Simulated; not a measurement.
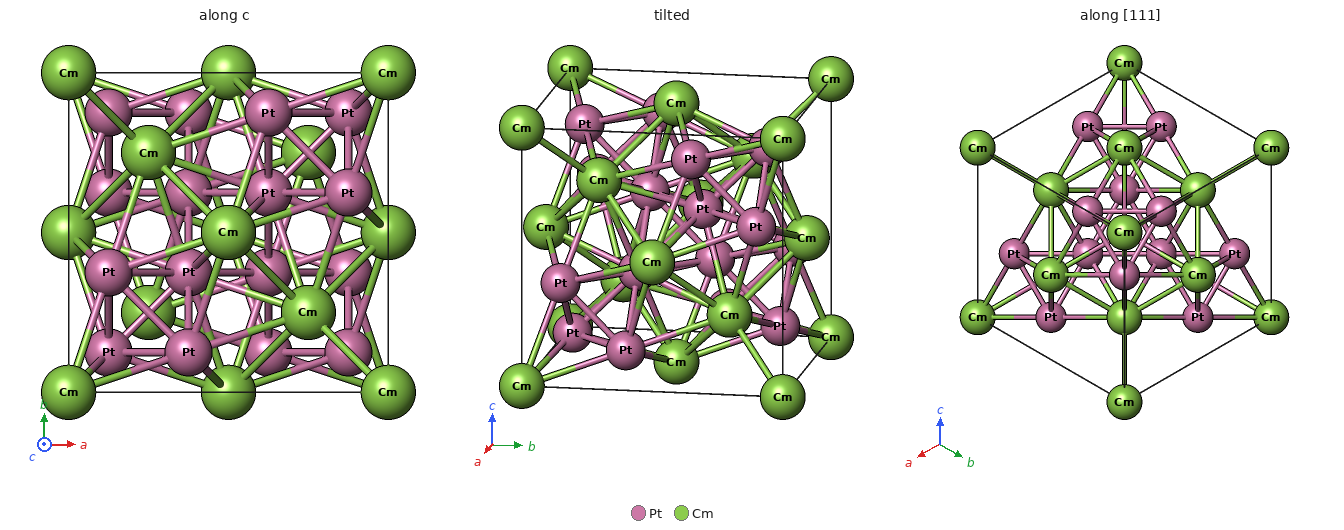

The figure gives a ball-and-stick picture of the atoms, viewed along the c axis, slightly off an axis and along [111]. Atoms at the boundary of the conventional unit cell (the box) are drawn once for each face, edge or corner they touch.

The composition is CmPt$_{2}$.

**Which prototype does it follow?**

Cubic Laves phase (C15, MgCu₂ type).

**Describe the environment of the Pt atoms.**

Six Pt and six Cm.

**What extended units do the bonds make?**

The bonds build a three-dimensional framework.

Its origin is a structure as deposited in the Crystallography Open Database. Earlier steps of the study may have refined or changed the cell and positions. A calculation with the program used it as input.

Run time: the run behind this (6 atoms in its input) took 24 s on 2 threads of Arm Neoverse N1. The host was shared with other jobs. The program was a development build.
